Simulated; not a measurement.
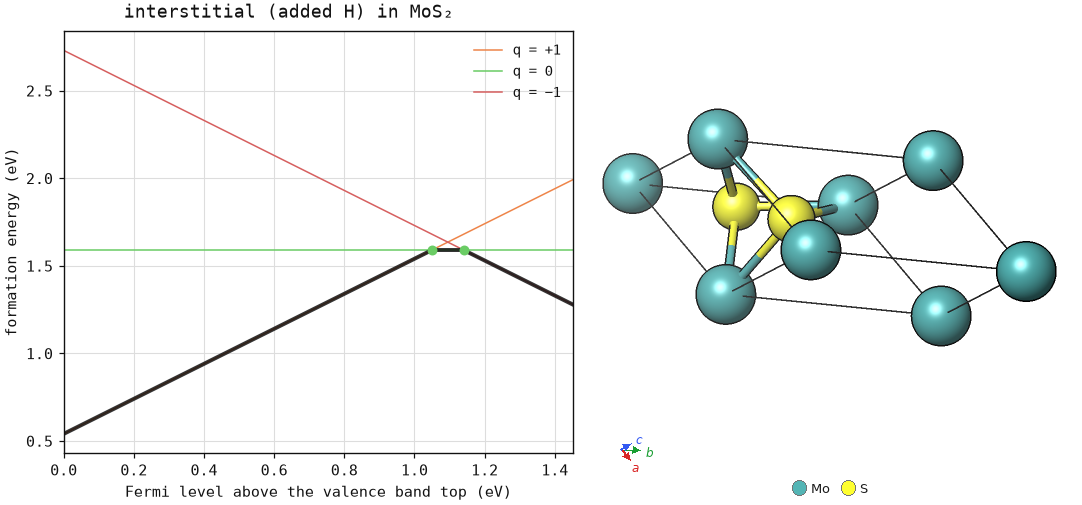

The plot gives the computed formation energy of each charge state against the Fermi level for interstitial (added H) in MoS₂. The thick line follows the lowest charge state; the axis spans the host's computed gap. The cell is drawn beside the plot.

Structure:
```
CELL_PARAMETERS angstrom
1.59260 0.91950 7.43830
-1.59260 0.91950 7.43830
0.00000 -1.83900 7.43830
ATOMIC_POSITIONS crystal
Mo 0.99980 0.99980 0.99980
S 0.40310 0.40310 0.40310
S 0.26310 0.26310 0.26310
```

Computed with an electronic-structure code: charge states of a point defect in a periodic supercell, each relaxed, energies over the elements' standard states with the Fermi level at the host's valence band top, point-charge and potential alignment terms added, no band filling term, levels over that top; plane waves with PAW datasets; energies extrapolated to zero smearing. Level: PBE, allowed.

- host atoms in supercell: 39
- wave cutoff: 420 eV
- k mesh: 2×2×2
- occupations: Gaussian
- smearing width: 0.01 eV
- k shift: (0.5, 0.5, 0.5) (mesh steps)
- start displacement: 0.06 Å
- defect kind: interstitial
- added element: H
- defect place: (0.8125, 0.8438, 0.8438) (fraction of the host cell vector)
- host gap: 1.452 eV
- static dielectric xx yy zz: (12.87, 12.87, 3.27)

**Where do the charge transition levels lie?**

The stable charge changes at 1.05 eV (+1/0) and 1.14 eV (0/−1) above the valence band top.

**Which charge is stable in p-type, intrinsic and n-type conditions?**

Of the charges run, the lowest is +1 at the valence band top, +1 at mid-gap and −1 at the conduction band bottom, 1.45 eV higher.

**What is the formation energy at mid-gap?**

With the Fermi level at mid-gap the formation energy is 1.3 eV against the elements' standard states.

Limits of the calculation: a crossing between the sampled k points may be missed; charged cell in a neutralising background; coarse k mesh; random start near the defect, other minima possible; small supercell.

Wall-clock times: PBE single point (39 atoms), 65 s on 4 threads of AMD EPYC (Zen 3); PBE relaxation (3 runs, 40 atoms), 57 s to 7 min each on 4 threads of AMD EPYC 9R45 (Zen 5). Launch command: `dft run input.yaml --threads 4 --pin off --max-ram 10240MiB --backend cpu --events-out ev --progress --plain --runs-dir out`. Each time covers all that its run computed. The machines were shared, and the program was a development build.
